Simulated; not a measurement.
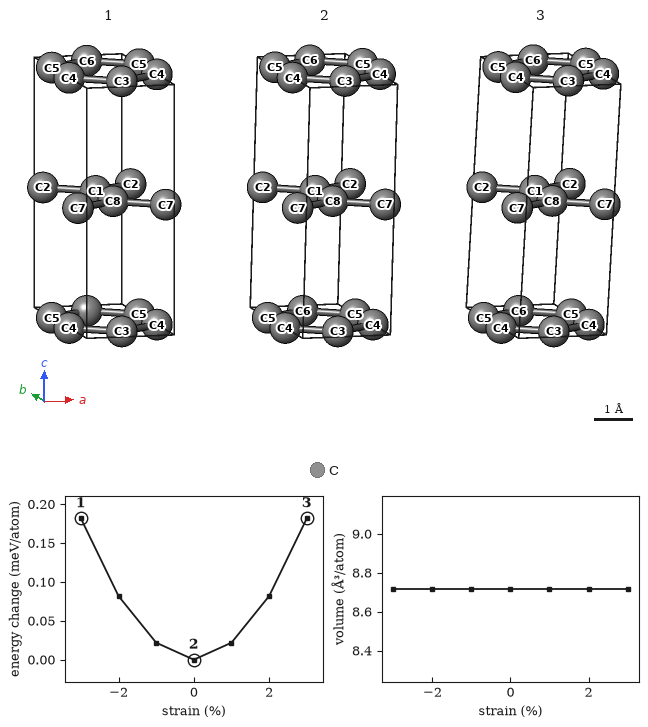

Members of a series of calculations on solid C (set up in Fmmm), marked on the first curve. Style: ball-and-stick. Shown: the cell of the calculation, slightly off an axis.

These are results of DFT LDA, scalar-relativistic, plane waves, PAW, not measurements. Settings: plane-wave cutoff 420 eV; k-point mesh 14 × 8 × 6; occupations gaussian; smearing width 0.1 eV; no spin polarisation.

### Describe the series.

Shear of c along a, cell held, atoms relaxed. 1 (strain −3.0 %): energy change 0.2 meV/atom, volume 8.72 Å³ per atom. 2 (strain 0.0 %): energy change 0.0 meV/atom, volume 8.72 Å³ per atom. 3 (strain 3.0 %): energy change 0.2 meV/atom, volume 8.72 Å³ per atom. The rest compares 1 with 3. The drawn cell changes at constant volume: a unchanged at 2.446 Å, b unchanged at 4.233 Å, c unchanged at 6.738 Å, β 91.7° → 88.3°. 

Limits of the set-up: layers or molecules are held without a dispersion correction, so any spacing between them is unreliable.

Wall-clock times with 8 atoms in the input, where recorded: LDA single point, 22 s on one thread of AMD EPYC 7R43 (Zen 3); LDA relaxation (6 runs), 32 to 34 s each on one thread of Intel Xeon Platinum 8259CL (Skylake/Cascade Lake). Each time covers all that its run computed. The hosts were shared, and the program was a development build.
